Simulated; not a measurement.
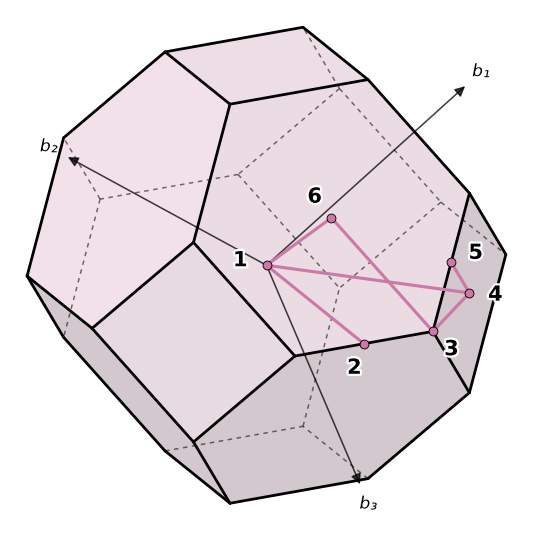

Crystal: ZrS, a calculation's input that goes back to an entry of the Crystallography Open Database (an earlier step may have relaxed or displaced it). The first Brillouin zone of a face-centred cubic lattice (cF; extended symbol cF2) is drawn with its special points numbered. The drawing is computed from the coordinates (standard cell, symmetry found to 0.002 Å).

a = 5.250 Å, b = 5.250 Å, c = 5.250 Å, α = 90.00°, β = 90.00°, γ = 90.00°.

Labels and path follow the convention of Hinuma et al. (2017), as computed by seekpath; the arrows show the directions of the reciprocal primitive vectors b₁, b₂, b₃, in which coordinates are given.

> Which special point is each number?

```tsv
no.	label	coordinates
1	Γ	(0, 0, 0)
2	K	(3/8, 3/8, 3/4)
3	W	(1/2, 1/4, 3/4)
4	X	(1/2, 0, 1/2)
5	U	(5/8, 1/4, 5/8)
6	L	(1/2, 1/2, 1/2)
```

The PBE single point behind this (16 atoms in its input) took 9.5 s of wall time on 4 threads (processor not recorded). The program was a development build.
